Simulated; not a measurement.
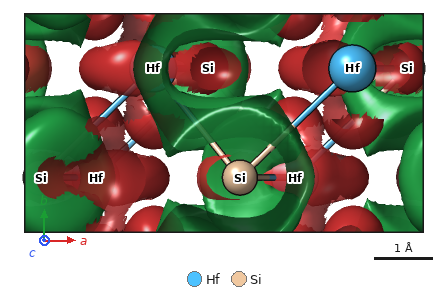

Figure. HfSi. Deformation density (self-consistent density less superposed neutral spherical atoms): green surfaces at +0.03 and red ones at −0.03 e/Å³, in the conventional cell seen along the c axis (the regions close to the nuclei are left out). Cores are masked to 1.0 Å (Hf) and 0.8 Å (Si).

Space group Pnma; not relaxed (largest force 0.8 eV/Å).

These are results of DFT PBE, scalar-relativistic, plane waves, PAW, not measurements.

Core electrons are frozen (PAW), so the fields are smoothed inside the atomic spheres.

Read the map: where is density gained and where lost?

Answer. Si–Si (2.39 Å): Δρ is +0.06 e/Å³ at the midpoint. Hf–Si (2.71 Å): Δρ is +0.02 e/Å³ at the midpoint. Hf–Hf (3.35 Å): Δρ is +0.010 e/Å³ at the midpoint. Over the whole cell, outside the masked cores, the largest gain, 0.06 e/Å³, lies 1.2 Å from a silicon nucleus, and the largest loss, 0.07 e/Å³, lies 1.1 Å from a hafnium nucleus. In all about 0.19 e an atom is rearranged against the free atoms. Bader charges: Hf +1.24 and Si −1.24 e. Among metals such charges hang on how the charge between the atoms is shared out.

Metal or insulator at this level?

Answer. It is metallic at this level of theory.

Run time: the run behind this (8 atoms in its input) needed 2.3 min on 2 threads of Arm Neoverse N1, with a peak memory of 0.97 GiB. Command: `dft run input.yaml --threads 2 --pin off --max-ram 4096MiB --backend cpu --events-out ev --progress --plain --runs-dir out`. The host was shared, and the program was a development build.
